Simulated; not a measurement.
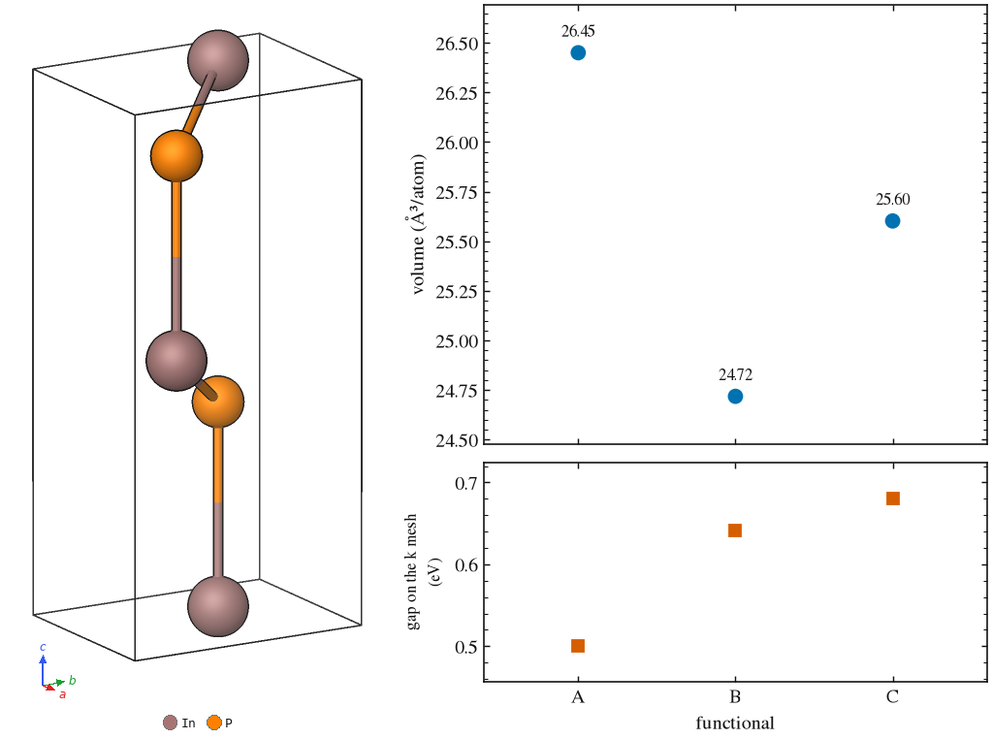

The picture above shows the volume by functional, with the gap on the k mesh below, for InP, space group P6_3mc (No. 186). The labels are replaced by letters. In alphabetical order the cases are: LDA; PBE; PBE+D3(BJ). The conventional cell is drawn beside the plot.

The cell holds 4 atoms.

Calculation: volume and cell lengths of one structure relaxed by several density functionals; plane waves with PAW datasets, Γ-centred k mesh. All runs: no spin polarisation.

- occupations: Gaussian
- smearing width: 0.02 eV

The space group named is that of the starting cell.

> Which letter stands for which functional?

A: PBE (26.5 Å³/atom); B: LDA (24.7 Å³/atom); C: PBE+D3(BJ) (25.6 Å³/atom).

Caveats: a crossing between the sampled k points may be missed.

Cost: 3 of the runs behind this (inputs of 4 atoms) needed 41 to 92 s of wall time each, on one thread of Arm Neoverse V1 or Intel Xeon Platinum 8488C (Sapphire Rapids). The hosts were shared, so the times are rough. The program was a development build.
